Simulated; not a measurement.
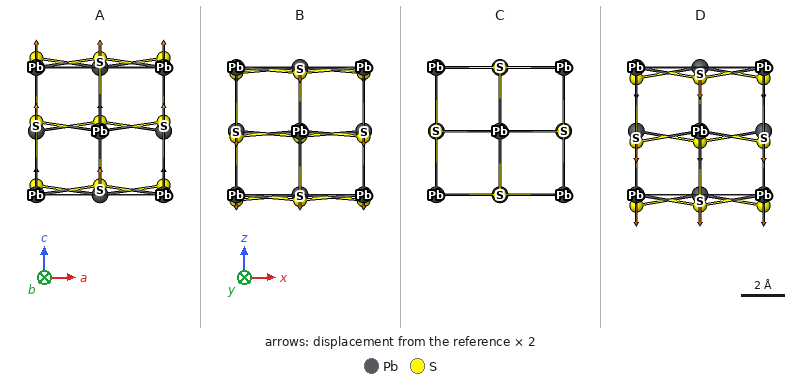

A scan of a crystal of PbS (Fm-3m): the whole S sublattice is shifted rigidly, along Cartesian [0 0 1], all else fixed. A ball-and-stick model of the conventional cell (4 times the calculation's cell), seen along the b axis. Orange arrows: displacements from the reference. Lengths and directions refer to the drawn axes.

Method: DFT PBE, scalar-relativistic, plane waves, PAW. (plane-wave cutoff 420 eV; k-point mesh 10 × 10 × 10; occupations gaussian; smearing width 0.03 eV; no spin polarisation). Energies (free energies at the smearing named) are counted from the cell as listed in its source, which wasn't relaxed.

Order these geometries by energy, lowest first.

Lowest first: C (the displacement 0.00 Å, 0.0 meV/cell), B (the displacement −0.25 Å, 30.4 meV/cell), A (the displacement 0.4375 Å, 169.1 meV/cell), D (the displacement −0.50 Å, 265.0 meV/cell). Over the whole scan: the lowest computed point lies at the displacement 0.00 Å (0.0 meV/cell). At the ends of the scan the energy is 265.0 meV/cell (−0.50 Å) and 265.0 meV/cell (0.50 Å). The well is symmetric. At the highest point the shortest interatomic distance is 2.46 Å, against 2.96 Å in the reference. The distortion takes the space group from Fm-3m to I4mm.

Run times: 8 of the runs behind this (PBE single point; inputs of 2 atoms) took 2.2 to 8.8 s of wall time each (median 6.6 s), on one thread of Arm Neoverse V2. Launch command: `dft run input.yaml --threads 1 --pin off --max-ram 2560MiB --backend cpu --events-out ev --progress --plain --runs-dir out`. The hosts were shared, and the program was a development build.
